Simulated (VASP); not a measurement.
The compound is TcB₂ (space group P6_3/mmc, No. 194), taken as a cell listed in the Materials Project, as set up for an electronic-structure calculation.

```
CELL_PARAMETERS angstrom
2.89072 0.00000 0.00000
-1.44536 2.50344 0.00000
0.00000 0.00000 7.43531
ATOMIC_POSITIONS crystal
Tc 0.66667 0.33333 0.75000
Tc 0.33333 0.66667 0.25000
B 0.33333 0.66667 0.54795
B 0.66667 0.33333 0.45205
B 0.66667 0.33333 0.04795
B 0.33333 0.66667 0.95205
```

Describe the stacking along c, with columns A (0, 0), B (1/3, 2/3), C (2/3, 1/3) of the hexagonal mesh.

B(C) – Tc(B) – B(C) – B(B) – Tc(C) – B(B) (six layers in 7.44 Å).

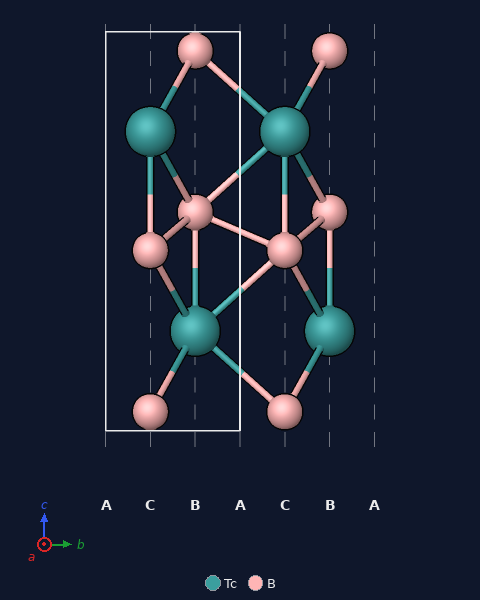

The picture looks along a close-packed row of the hexagonal mesh; c points upwards. The dashed lines mark the three columns A (0, 0), B (1/3, 2/3) and C (2/3, 1/3). The sequence starts with the first layer at or above the cell's origin.

Timing: the PBE single point behind this (6 atoms in its input) took 43 s of wall time on one MPI rank of AMD EPYC 9R45 (Zen 5). Launch command: `mpirun -np 1 vasp_std > vasp.out`. The host was shared with other jobs, which can slow a run.
